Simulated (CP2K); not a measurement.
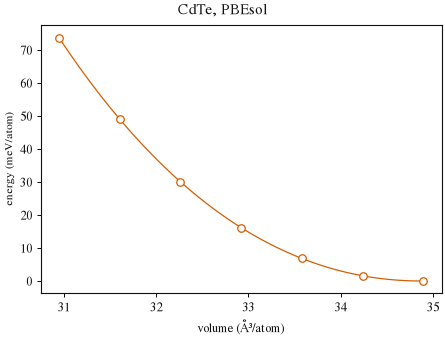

Plotted: energy against volume for CdTe, space group F-43m (No. 216).

Cell as given: a = 4.533 Å, b = 4.533 Å, c = 4.533 Å, α = 60.00°, β = 60.00°, γ = 60.00°; 2 atoms.

How it was computed, with CP2K 2026.2: DFT in Gaussian orbitals with a plane-wave density, no spin polarisation; energies at scaled volumes of the given cell, shape and fractions fixed, counted from the fit's minimum, third-order Birch-Murnaghan fit. Level: PBEsol.

k mesh 7×7×7; occupations Fermi–Dirac; smearing width 0.0259 eV; potentials GTH PBE with UZH DZVP basis; density cutoff 6123 eV; program settings ngrids 5, basis sets Te DZVP-MOLOPT-PBE-GTH-q6, basis sets Cd DZVP-MOLOPT-PBE-GTH-q12, cutoff ry 450 Ry, rel cutoff ry 60 Ry.

The numbers behind the figure:

```tsv
volume (Å³/atom)	energy (meV/atom)
30.95	73.72
31.61	49.02
32.26	30.05
32.92	16.14
33.58	6.82
34.24	1.58
34.90	0.00
```

Caveats: the fit and the printed pressures may not fully agree, or the minimum may lie near the end of the range.

Timing: the PBEsol equation of state behind this (2 atoms in its input) took 57 s (wall time) on 2 threads of Arm Neoverse V2. The host was shared with other jobs, which can slow a run.
